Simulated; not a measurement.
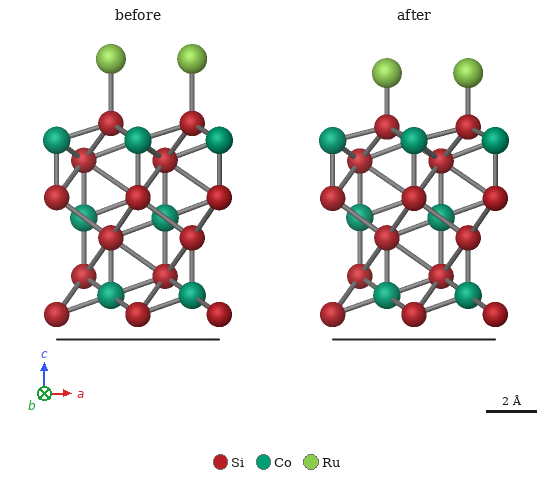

The structure of a slab of composition Co₃Si₆Ru (cut from the Fm-3m phase) before (left) and after (right) a constrained relaxation, at one scale.

The picture is a ball-and-stick view of the 2 × 2 repeat of the cell, outlined in the plane, without the vacuum, seen along the b axis.

Case: Ru put at a top Si site. The slab is the (1 1 1) face of CoSi2 with Ru on it. 4 atoms are held fixed.

Computed with DFT PBEsol, scalar-relativistic, plane waves, PAW. Settings: plane-wave cutoff 420 eV; k-point mesh 9 × 9 × 1; occupations gaussian; smearing width 0.1 eV; collinear spin; dipole correction; atoms relaxed in a fixed cell; force threshold 0.03 eV/Å; at most 70 steps.

Q: What changed between the two?

A: After 6 accepted moves (7 points after the start) the energy has fallen by 0.713 eV per cell of the calculation. Largest force component left free by the constraints: 2.1 eV/Å at the start, 0.01 eV/Å at the end. 1 step only repeated the SCF at the same geometry. The Ru atom moves most: 0.57 Å along the normal (−c). By element the largest moves are Ru 0.57 Å, Si 0.14 Å, Co 0.02 Å. The lattice vectors keep their values. Some distances before and after: Ru–Si 2.580 → 2.159 Å, Si–Si 2.625 → 2.561 Å, Co–Si 2.305 → 2.261 Å, Co–Si 2.272 → 2.236 Å.

Limits of the set-up: the periodic images lie only 3.8 Å apart, so the values are limited by the cell's size.

Cost: the PBEsol relaxation behind this (10 atoms in its input) took 5.5 min on 2 threads of Arm Neoverse V1, with a peak memory of 0.91 GiB. Launch command: `dft run input.yaml --threads 2 --pin off --max-ram 5120MiB --backend cpu --events-out ev --progress --plain --runs-dir out`. The host was shared, and the program was a development build.
